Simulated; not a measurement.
# What a change does: single-point calculation on SiO₂

System: SiO₂ (Fddd, 12 atoms in the cell).
Method of run A: Kohn-Sham DFT of a periodic cell, PBE, built-in PAW, no spin polarisation.

The structure derives from a Materials Project entry. Text and figures count atoms from 1; the logs count them from 0 in places.

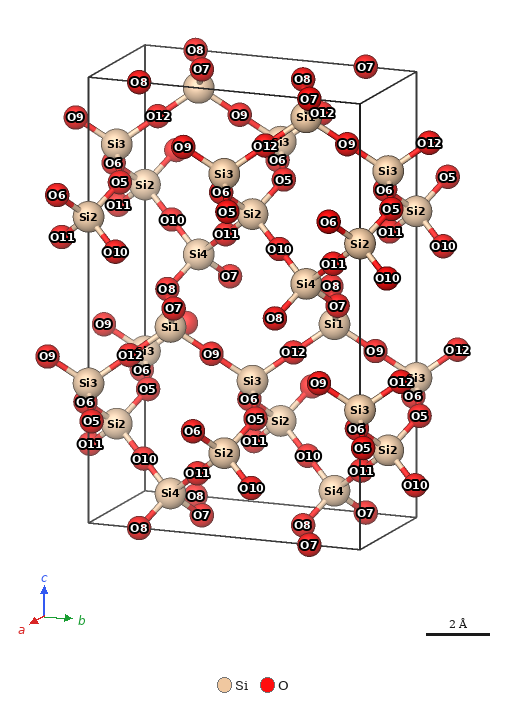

Fig. 1: The structure (ball-and-stick view of the cell 4 times as large as that of the calculation, set on its symmetry axes, seen slightly off an axis; bonded neighbours outside the cell are drawn too; atoms are numbered from 1 in the order of the input). An atom can appear more than once, as a periodic image.

Input file, run A:
```yaml
crystal:
  lattice:
    - [0.0, 4.71625711, 7.3627753715]
    - [2.3595806657, 0.0, 7.3627753715]
    - [2.3595806657, 4.71625711, 0.0]
  atoms:
    - { symbol: Si, position: [0.93676892, 0.93676892, 0.56323108] }
    - { symbol: Si, position: [0.68676892, 0.68676892, 0.31323108] }
    - { symbol: Si, position: [0.31323108, 0.31323108, 0.68676892] }
    - { symbol: Si, position: [0.56323108, 0.56323108, 0.93676892] }
    - { symbol: O, position: [0.0634396, 0.4365604, 0.0634396] }
    - { symbol: O, position: [0.4365604, 0.0634396, 0.4365604] }
    - { symbol: O, position: [0.8134396, 0.1865604, 0.8134396] }
    - { symbol: O, position: [0.1865604, 0.8134396, 0.1865604] }
    - { symbol: O, position: [0.125, 0.625, 0.625] }
    - { symbol: O, position: [0.625, 0.625, 0.625] }
    - { symbol: O, position: [0.625, 0.625, 0.125] }
    - { symbol: O, position: [0.625, 0.125, 0.625] }
hamiltonian:
  xc: pbe
  pseudopotentials: { kind: paw }
kpoints:
  mp_grid: { grid: [5, 5, 5] }
scf:
  occupations: { method: fermi_dirac, width: 0.05 }
output:
  forces: true
  stress: true
  eigenvalues: true
  write_density: true
  write_potential: true
  elf: true
  volumetric_format: npy
```

Command:
```bash
dft run input.yaml --threads 4 --pin off --max-ram 11264MiB --backend cpu --events-out ev --progress --plain --runs-dir out
```

Hardware: 4 threads of Arm Neoverse V1, 24 GiB of memory available, shared host.

Output, shortened to warnings, some set-up lines, iterations and results (run A):
```
Basis set: ecut = 420 eV, 3169 PW (Γ), exchange–correlation on 120×108×72 points (8 copies of the dense FFT grid, shifted against one another)
Symmetry: 8 space group operations
k-points: 27 of 125
Initial density: superposition of atomic densities (neutral atoms: chi_scale 0, normalization atom), corrected by the library's trained network
[...]
SCF iter   1: F=—  HF=-7096.125524 eV  |F-HF|=—  |Δ(HF+E_count)|=         —  Δρ=1.50e-3  dr2=2.67e-3  ethr=1.77e-3  ⟨swp⟩=6.6  Hψ=6163  notcnv=0  defer=50
SCF iter   2: F=—  HF=-7096.128007 eV  |F-HF|=—  |Δ(HF+E_count)|=   2.48e-3  Δρ=6.11e-4  dr2=2.31e-4  ethr=4.16e-6  ⟨swp⟩=2.3  Hψ=2187  notcnv=0  defer=88
SCF iter   3: F=—  HF=-7096.128645 eV  |F-HF|=—  |Δ(HF+E_count)|=   6.37e-4  Δρ=2.97e-4  dr2=7.85e-5  ethr=3.62e-7  ⟨swp⟩=2.8  Hψ=2028  notcnv=0  defer=88
SCF iter   4: F=—  HF=-7096.128854 eV  |F-HF|=—  |Δ(HF+E_count)|=   2.09e-4  Δρ=3.57e-5  dr2=2.03e-6  ethr=1.23e-7  ⟨swp⟩=2.0  Hψ=1858  notcnv=0  defer=88
SCF iter   5: F=—  HF=-7096.128857 eV  |F-HF|=—  |Δ(HF+E_count)|=   3.65e-6  Δρ=1.00e-5  dr2=1.73e-7  ethr=3.17e-9  ⟨swp⟩=2.0  Hψ=1587  notcnv=0  defer=88
SCF iter   6: F=-7096.128858 eV  HF=-7096.128858 eV  |F-HF|=6.12e-8  |Δ(HF+E_count)|=   2.45e-7  Δρ=8.42e-6  dr2=8.31e-8  ethr=1.56e-10  ⟨swp⟩=17.3  Hψ=9614  notcnv=0
SCF 1 converged in 6 iterations: F = -7096.128858 eV  dr2 = 8.31e-8
SCF converged after 6 iterations
Free energy (F): -7096.128858 eV
Harris-Foulkes:  -7096.128858 eV  (|F-HF|=6.12e-8)
Internal energy: -7096.128858 eV  (E = F + TS)
E sigma→0 (E₀):  -7096.128858 eV
Fermi energy:    4.755227 eV
--- Per-component energies (eV) ---
  E_band       = -325.223795
  E_kinetic    = 1613.124749
  E_local      = -4269.904773  (includes V_loc(G=0)·N_el)
  E_nonlocal   = 481.453818
  E_hartree    = 1553.123670
  E_xc         = -817.367874
  E_vxc        = -948.765852  (∫ρ·V_xc dr)
  E_paw        = -3325.921510  (= ΣΔE_a)
  E_vpaw       = -307.401960  (= ΣTr[D̂ρ^β])
  E_aug_tail   = 0.020939  (compensation charges beyond the density's cutoff)
  E_ewald      = -2330.657877
  E_smearing   = -0.000000  (= −TS)
  E_closure    = -0.000000  (closes the sum)
  Σ components = -7096.128858   (vs F -7096.128858, Δ=0.00e0)
--- Forces (eV/Å), atoms counted from 1 ---
  atom   1  Si     0.00000000     0.00000000     0.06798678
  atom   2  Si    -0.00000000     0.00000000     0.06798678
  atom   3  Si    -0.00000000     0.00000000    -0.06798678
  atom   4  Si     0.00000000    -0.00000000    -0.06798678
  atom   5  O     -0.00000000     0.36610654    -0.00000000
  atom   6  O      0.00000000    -0.36610654     0.00000000
  atom   7  O      0.00000000     0.36610654     0.00000000
  atom   8  O      0.00000000    -0.36610654     0.00000000
  atom   9  O      0.00000000     0.00000000     0.00000000
  atom  10  O      0.00000000     0.00000000    -0.00000000
  atom  11  O      0.00000000    -0.00000000     0.00000000
  atom  12  O      0.00000000    -0.00000000     0.00000000
  max |Σ_I F_I| component: 5.55e-17 eV/Å
--- Stress (GPa, compression-positive) ---
        4.867515       0.000000      -0.000000
        0.000000       5.140343       0.000000
       -0.000000       0.000000       4.963593
  P = ⅓ Tr σ = 4.9905 GPa (49.905 kbar)
```

The input of run B differs as follows (lines with − go, lines with + come):
```diff
-  mp_grid: { grid: [5, 5, 5] }
+  mp_grid: { grid: [7, 7, 7] }
+basis:
+  ecutwfc: "350 eV"
```

How does run B compare with run A?

The free energy of run B is 59.0 meV per atom higher, the joint effect of these numerical settings. The SCF takes 7 iterations against 6. The irreducible k-points go from 27 to 64. The plane waves at Γ go from 3169 to 2439. On the same kind of shared host run B took about 1.7 times as long.

Output, shortened to warnings, some set-up lines, iterations and results (run B):
```
Warning: basis.ecutwfc = 350 eV is below the records' recommended 420 eV, and the density's cutoff is lower with it unless basis.ecutrho_ratio is high enough to keep the records' density cutoff: compare with a run at a higher cutoff
Basis set: ecut = 350 eV, 2439 PW (Γ), exchange–correlation on 108×96×72 points (8 copies of the dense FFT grid, shifted against one another)
Symmetry: 8 space group operations
k-points: 64 of 343
Initial density: superposition of atomic densities (neutral atoms: chi_scale 0, normalization atom), corrected by the library's trained network
[...]
SCF iter   1: F=—  HF=-7095.415142 eV  |F-HF|=—  |Δ(HF+E_count)|=         —  Δρ=5.88e-3  dr2=1.52e-2  ethr=1.77e-3  ⟨swp⟩=6.6  Hψ=14464  notcnv=0  defer=120
SCF iter   2: F=—  HF=-7095.418518 eV  |F-HF|=—  |Δ(HF+E_count)|=   3.38e-3  Δρ=2.30e-3  dr2=1.69e-3  ethr=2.37e-5  ⟨swp⟩=2.0  Hψ=5238  notcnv=0  defer=303
SCF iter   3: F=—  HF=-7095.420559 eV  |F-HF|=—  |Δ(HF+E_count)|=   2.04e-3  Δρ=1.14e-3  dr2=3.52e-4  ethr=2.64e-6  ⟨swp⟩=2.0  Hψ=3786  notcnv=0  defer=303
SCF iter   4: F=—  HF=-7095.421339 eV  |F-HF|=—  |Δ(HF+E_count)|=   7.80e-4  Δρ=4.74e-5  dr2=3.81e-6  ethr=5.50e-7  ⟨swp⟩=2.2  Hψ=4047  notcnv=0  defer=303
SCF iter   5: F=—  HF=-7095.421391 eV  |F-HF|=—  |Δ(HF+E_count)|=   5.23e-5  Δρ=2.48e-5  dr2=7.66e-7  ethr=5.96e-9  ⟨swp⟩=2.0  Hψ=4469  notcnv=0  defer=303
SCF iter   6: F=—  HF=-7095.421391 eV  |F-HF|=—  |Δ(HF+E_count)|=   9.63e-8  Δρ=1.04e-5  dr2=1.38e-7  ethr=1.20e-9  ⟨swp⟩=2.1  Hψ=4338  notcnv=0  defer=303
SCF iter   7: F=-7095.421391 eV  HF=-7095.421391 eV  |F-HF|=7.17e-9  |Δ(HF+E_count)|=  3.26e-10  Δρ=2.01e-6  dr2=7.25e-9  ethr=1.56e-10  ⟨swp⟩=16.4  Hψ=20444  notcnv=0
SCF 1 converged in 7 iterations: F = -7095.421391 eV  dr2 = 7.25e-9
SCF converged after 7 iterations
Free energy (F): -7095.421391 eV
Harris-Foulkes:  -7095.421391 eV  (|F-HF|=7.17e-9)
Internal energy: -7095.421391 eV  (E = F + TS)
E sigma→0 (E₀):  -7095.421391 eV
Fermi energy:    4.768492 eV
--- Per-component energies (eV) ---
  E_band       = -325.599426
  E_kinetic    = 1621.182877
  E_local      = -4269.578350  (includes V_loc(G=0)·N_el)
  E_nonlocal   = 474.258458
  E_hartree    = 1552.679571
  E_xc         = -819.542947
  E_vxc        = -951.571362  (∫ρ·V_xc dr)
  E_paw        = -3323.792228  (= ΣΔE_a)
  E_vpaw       = -305.279124  (= ΣTr[D̂ρ^β])
  E_aug_tail   = 0.029104  (compensation charges beyond the density's cutoff)
  E_ewald      = -2330.657877
  E_smearing   = -0.000000  (= −TS)
  E_closure    = 0.000000  (closes the sum)
  Σ components = -7095.421391   (vs F -7095.421391, Δ=0.00e0)
--- Forces (eV/Å), atoms counted from 1 ---
  atom   1  Si     0.00000000     0.00000000     0.06749890
  atom   2  Si    -0.00000000     0.00000000     0.06749890
  atom   3  Si    -0.00000000    -0.00000000    -0.06749890
  atom   4  Si     0.00000000    -0.00000000    -0.06749890
  atom   5  O     -0.00000000     0.35888126    -0.00000000
  atom   6  O      0.00000000    -0.35888126     0.00000000
  atom   7  O      0.00000000     0.35888126     0.00000000
  atom   8  O      0.00000000    -0.35888126     0.00000000
  atom   9  O      0.00000000     0.00000000     0.00000000
  atom  10  O      0.00000000    -0.00000000    -0.00000000
  atom  11  O      0.00000000     0.00000000     0.00000000
  atom  12  O      0.00000000     0.00000000     0.00000000
  max |Σ_I F_I| component: 1.11e-16 eV/Å
--- Stress (GPa, compression-positive) ---
        4.799213       0.000000      -0.000000
        0.000000       5.052272       0.000000
       -0.000000       0.000000       4.856285
  P = ⅓ Tr σ = 4.9026 GPa (49.026 kbar)
```

The two runs side by side:

```csv
quantity,run A,run B
outcome,converged,converged
free energy per atom (eV),−591.3441,−591.2851
gap on the mesh (eV),5.78,5.77
pressure (GPa),4.99,4.90
largest force (eV/Å),0.366,0.359
SCF iterations,6,7
irreducible k-points,27,64
plane waves at Γ,3169,2439
wall time (shared host),4.1 s,7.1 s
```

For run B: Warnings: the cutoff is below the recommended one.
